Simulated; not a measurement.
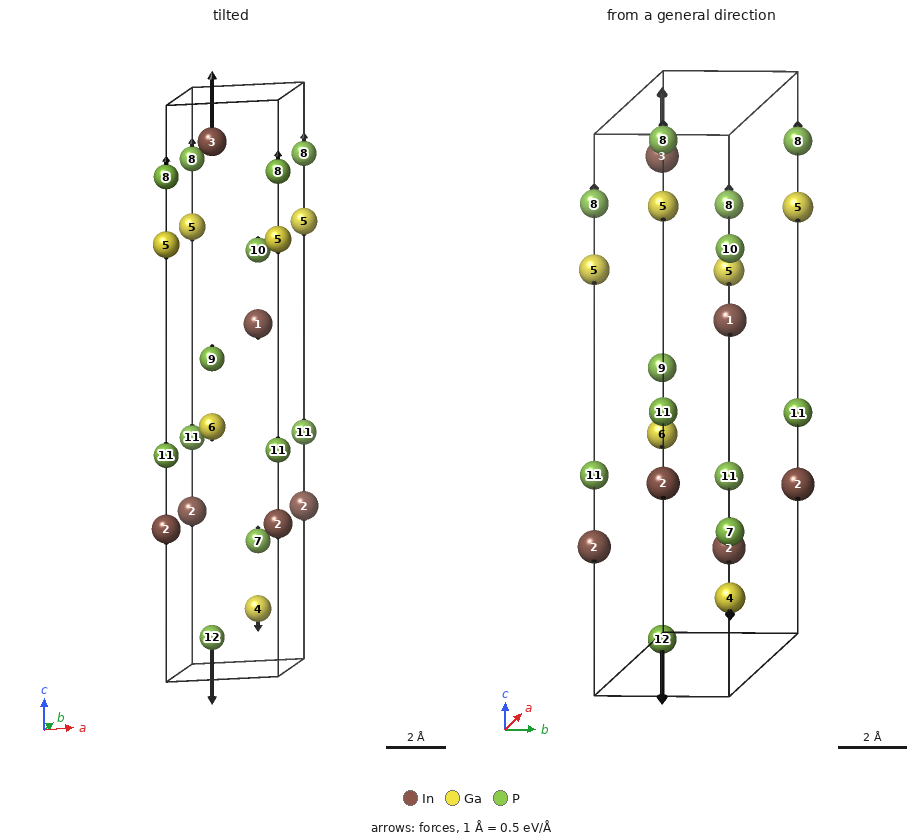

Structure drawing (spheres-only), viewed slightly off an axis and from a general direction. The simulation cell is drawn as a box. The arrows are the computed forces on the atoms.

System: InGaP2. The numbers come from an electronic-structure code, DFT r2SCAN, scalar-relativistic, plane waves, PAW, using an energy cutoff of 500 eV, k-grid 8×8×2, Gaussian smearing of 0.05 eV, no spin polarisation.

Has this structure been optimised to equilibrium?

Answer. No. The atoms still feel forces of up to about 1 eV/Å, far above a usual threshold of 0.01 to 0.03 eV/Å.

Its origin is a structure listed in the Materials Project. The crystal was then opened or pressed together across a cut. An electronic-structure calculation with the program was run on it.

The r2SCAN single point behind this (12 atoms in its input) took 35 s of wall time on 2 threads of Arm Neoverse V2, with a peak memory of 1.1 GiB. The host was shared with other jobs. The program was a development build.
